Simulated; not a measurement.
Start from this file.

```
CELL_PARAMETERS angstrom
2.96468 -2.96468 -0.00001
2.96468 2.96468 -0.00001
-2.08561 0.00000 22.16129
ATOMIC_POSITIONS crystal
Pb 0.73732 0.71713 0.43524
Pb 0.28287 0.26268 0.56476
S 0.24081 0.22040 0.44488
S 0.77960 0.75919 0.55512
```

**Before looking at a picture, describe the arrangement of atoms.**

The formula is PbS. The cell has 4 atoms, namely 2 Pb, 2 S. The polyhedra are PbS5 square pyramids; they share corners and edges. Each Pb has five S in a distorted square pyramidal arrangement at 2.66 to 2.97 Å. The S atoms are each bonded to five Pb in a distorted square pyramidal arrangement at 2.66 to 2.97 Å. The contacts within bonding distance build PbS layers parallel to (001).

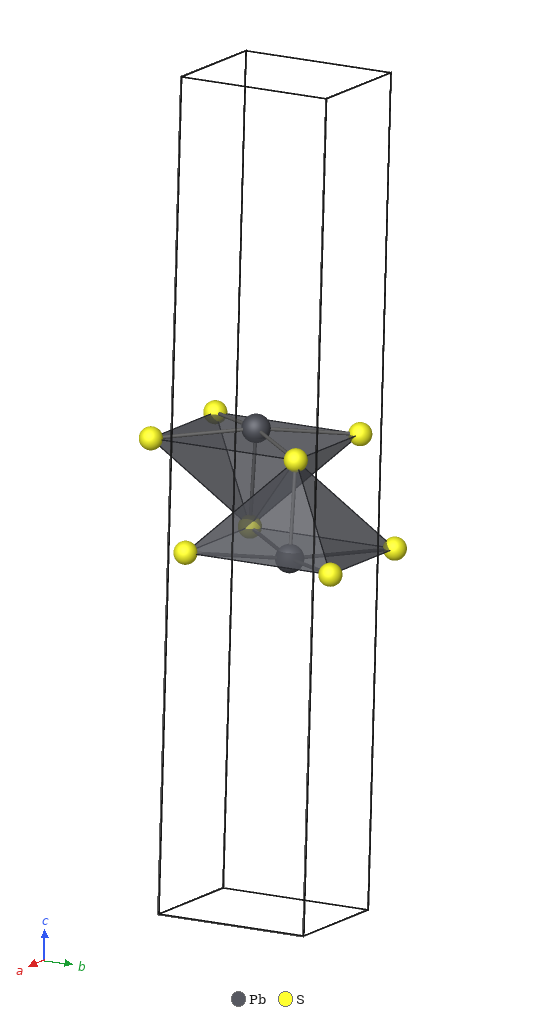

Structure drawing (polyhedral), viewed slightly off an axis. One simulation cell is outlined, and atoms on its boundary appear in each equivalent place. Some atoms of the next cells are drawn as well.

Starting structure: a structure listed in the Materials Project. Earlier steps of the study may have refined or changed the cell and positions. It was set up as input for a calculation with the program.

Time and hardware: the run behind this (4 atoms in its input) lasted 0.52 s of wall time on 2 threads of Arm Neoverse V2, with a peak memory of 0.18 GiB. The command was `dft run input.yaml --threads 2 --pin off --max-ram 3686MiB --backend cpu --events-out ev --progress --plain --runs-dir out`. The host was shared with other jobs. The program was a development build.
